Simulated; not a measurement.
A periodic structure is given below.

```
CELL_PARAMETERS angstrom
3.10100 0.00000 0.00000
-1.55050 2.68554 0.00000
0.00000 0.00000 22.76490
ATOMIC_POSITIONS crystal
Li 0.00000 0.00000 0.00000
Li 0.33333 0.66667 0.88867
Li 0.00000 0.00000 0.77800
Li 0.66667 0.33333 0.33333
Li 0.00000 0.00000 0.22200
Li 0.66667 0.33333 0.11133
Li 0.33333 0.66667 0.66667
Li 0.66667 0.33333 0.55533
Li 0.33333 0.66667 0.44467
```

Q: Characterise the structure given above.

A: The element is lithium. Space group R-3m (No. 166), lattice rhombohedral (trigonal R). Prototype: α-samarium (9R) type. The cell holds nine atoms. Counting contacts within bonding distance, the coordination numbers are Li 12.

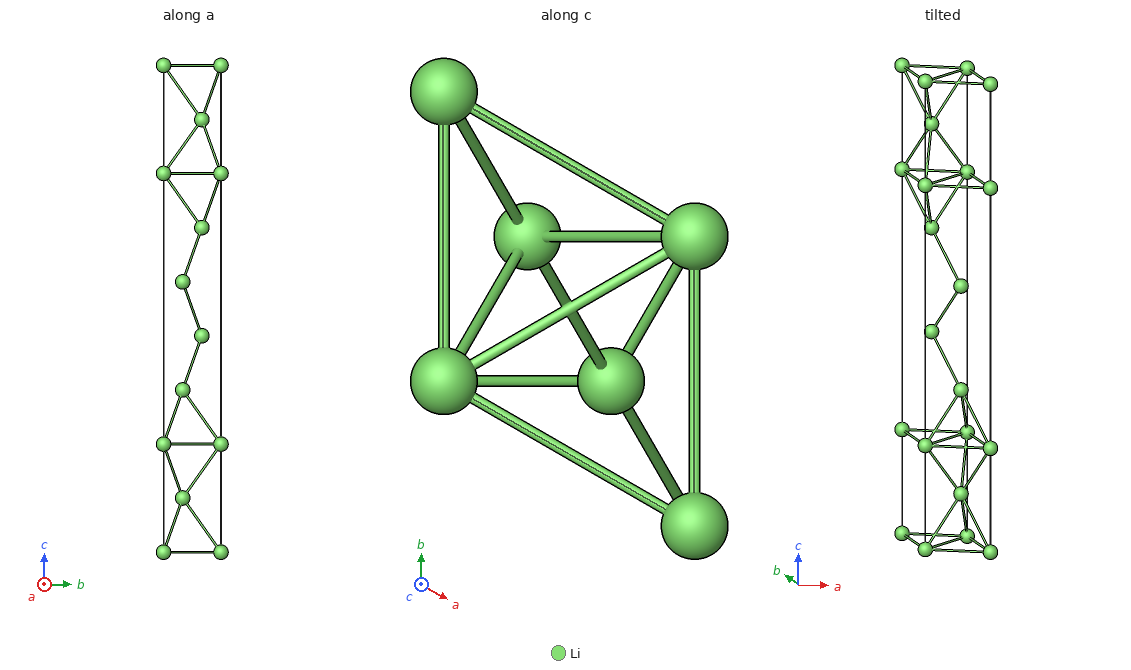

Drawn in the ball-and-stick manner and seen along the a axis, along the c axis and slightly off an axis. The frame is the conventional unit cell; atoms at its boundary are shown with their periodic copies. Colours: lithium green.

The cell started as a measured structure from the Crystallography Open Database. Earlier steps of the study may have refined or changed the cell and positions. The program was used for an electronic-structure calculation on it.

Time and hardware: the PBE single point behind this (3 atoms in its input) took 3.1 s on one thread (processor not recorded). The command was `dft run input.yaml --threads 1 --pin off --max-ram 1331MiB --backend cpu --events-out ev --progress --plain --runs-dir out`. The program was a development build.
